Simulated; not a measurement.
**WS2: density, localisation and related maps**

```
W S
1.0
    -1.59176    2.75701    0.00000
     0.00000    0.00000  -16.95058
    -1.59176   -2.75701    0.00000
W S
1 2
Cartesian
  -1.6048 -0.9190 0.0000
  -1.5543 0.9190 -1.5595
  -1.5543 0.9190 -15.3911
```

Space group Pm; a cell that goes back to a database of computed crystals (as listed there, or changed since), not necessarily the ambient phase; not relaxed (largest force 1.1 eV/Å); computed pressure about −2 GPa in this cell.

Level of theory: DFT LDA, scalar-relativistic, plane waves, PAW.

In a PAW calculation such maps are meaningful between the atoms, not at the nuclei.

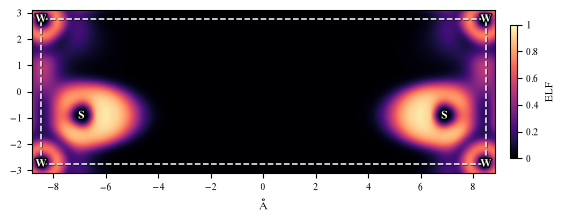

Figure 1. ELF on the (101) plane of the conventional cell.

Question: Describe what can be read from this map.

Answer: Atoms in the plane: W and S.
The features right at W lie inside the PAW spheres, where the map follows smoothed inner orbitals and isn't to be read closely.

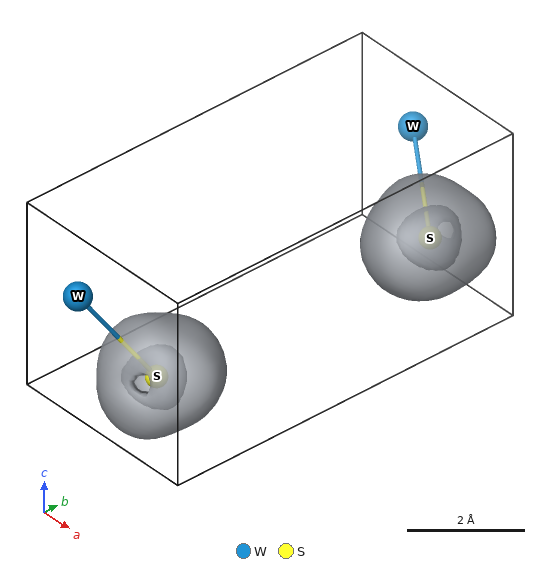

Figure 2. Isosurface of the ELF at 0.7 (grey), seen slightly off an axis. Only the valence region is drawn (cores and ρ < 0.01 e/Å³ removed). Sticks mark near contacts.

Question: Where are the electrons localised?

Answer: At this value the surface marks out two regions wrapped around S (the valence shell of each), counted in one cell of 3 atoms. Any copies at cell faces, edges or corners count once.


W–S (2.38 Å): the ELF peaks at about 0.85 in the valence shell of S, 0.8 Å from its nucleus, and is about 0.50 at the midpoint. W–S (2.44 Å): the ELF peaks at about 0.85 in the valence shell of S, 0.8 Å from its nucleus, and is about 0.50 at the midpoint.

Question: Does the calculation make it a metal, or give it a gap?

Answer: It is gapped, with a Kohn–Sham gap of 1.8 eV on the k-point mesh, an upper bound to the gap of this method.

Run time: the LDA single point behind this (3 atoms in its input) took 15 s (wall time) on 2 threads of AMD EPYC 7R43 (Zen 3), with a peak memory of 0.65 GiB. Launch command: `dft run input.yaml --threads 2 --pin off --max-ram 5120MiB --backend cpu --events-out ev --progress --plain --runs-dir out`. The host was shared, so the time is rough. The program was a development build.
